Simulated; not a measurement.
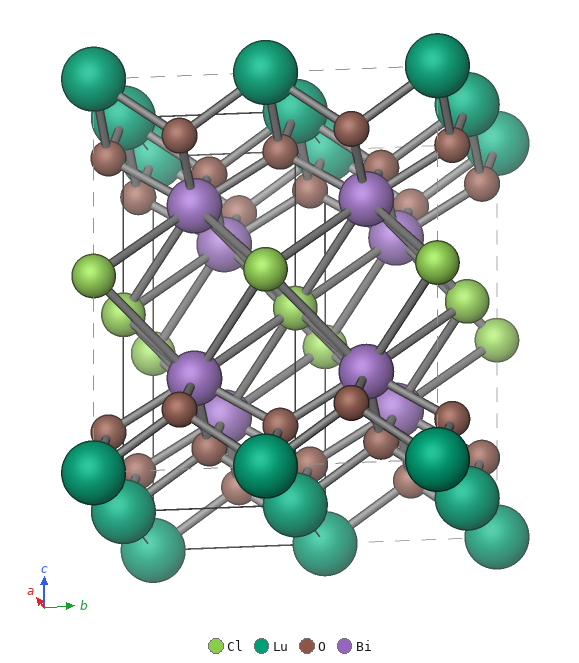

View from a general direction, drawn as a ball-and-stick model. The structure is repeated 2×2×1 times; solid lines mark one conventional unit cell. Cell: a = 3.781 Å, b = 3.781 Å, c = 8.759 Å, α = 90.00°, β = 90.00°, γ = 90.00°.

Describe the arrangement of the atoms.

Its composition is LuBi$_{2}$ClO$_{4}$. Its lattice is primitive tetragonal, its space group P4/mmm (No. 123). Cell content: 1 Lu, 2 Bi, 1 Cl, 4 O, that is 1 formula unit. Cl bonds to eight Bi in a cubic arrangement at about 3.3 Å. Each Lu is bonded to eight O in a cubic arrangement at about 2.3 Å. Each O has two Lu and two Bi in a distorted tetrahedral arrangement (about 2.3 Å to Lu, 2.2 Å to Bi). Bi is coordinated by four Cl and four O (about 3.3 Å to Cl, 2.2 Å to O). The bonds build a three-dimensional framework.

Where the cell comes from: a structure as deposited in the Crystallography Open Database, scaled to 96.8 % of the listed volume. No relaxation was applied. It was the input of a calculation with the program.

At this level of theory the cell isn't at rest (compressed, at 9 GPa and force components up to 0.6 eV/Å), so its distances can differ from those at equilibrium, the more so the softer the solid.

Cost: the run behind this (8 atoms in its input) took 76 s on one thread (processor not recorded). The program was a development build.
